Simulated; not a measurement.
Here is a crystal structure:

```
W S
1.0
     3.15800    0.00000    0.00000
    -1.57900    2.73491    0.00000
     0.00000    0.00000   18.48999
W S
3 6
Direct
  0.00000 0.00000 0.00000
  0.66667 0.33333 0.33333
  0.33333 0.66667 0.66667
  0.00000 0.00000 0.24970
  0.33333 0.66667 0.08567
  0.66667 0.33333 0.58303
  0.00000 0.00000 0.41900
  0.33333 0.66667 0.91637
  0.66667 0.33333 0.75233
```

### Interpret the file: composition, symmetry and coordination.

Composition: WS2. The symmetry is that of R3m (No. 160), on a rhombohedral (trigonal R) lattice. Atoms per cell: 9 (3 W, 6 S). The polyhedra are WS6 trigonal prisms; they share edges. The coordination shell of W holds six S in a trigonal prismatic arrangement at 2.39 to 2.42 Å. The coordination shell of S holds three W in a trigonal pyramidal arrangement at 2.39 to 2.42 Å. Some metal-metal contacts may not be counted. The contacts within bonding distance build WS2 layers parallel to (001).

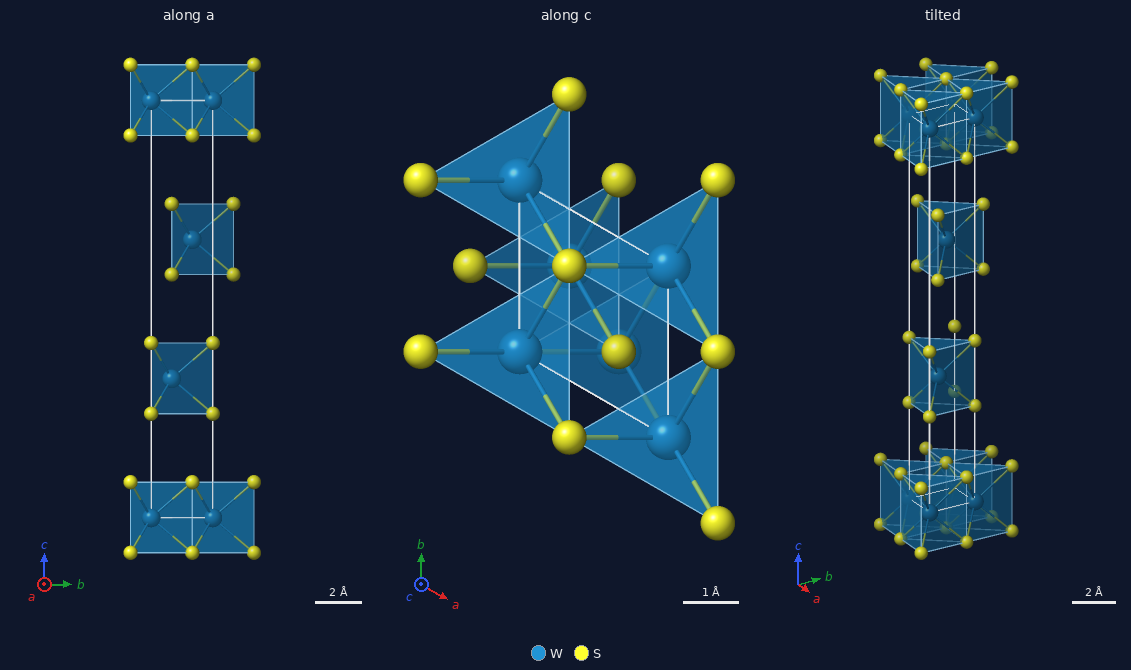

Polyhedral drawing of the structure, looking along the a axis, along the c axis and slightly off an axis. The edges of the conventional unit cell are marked. Some neighbours outside the box are added. Colours: tungsten blue, sulfur yellow.

The initial geometry was a structure as deposited in the Crystallography Open Database. Earlier steps of the study, as a rule a relaxation of our own, may have changed the cell and positions, so they can lie some per cent off the listed ones. It was run through an electronic-structure code as a DFT input.

Timing: the LDA single point behind this (9 atoms in its input) took 8.6 s on 2 threads of Intel Xeon Platinum 8488C (Sapphire Rapids), with a peak memory of 0.49 GiB. Launch command: `dft run input.yaml --threads 2 --pin off --max-ram 5120MiB --backend cpu --events-out ev --progress --plain --runs-dir out`. The host was shared, and the program was a development build.
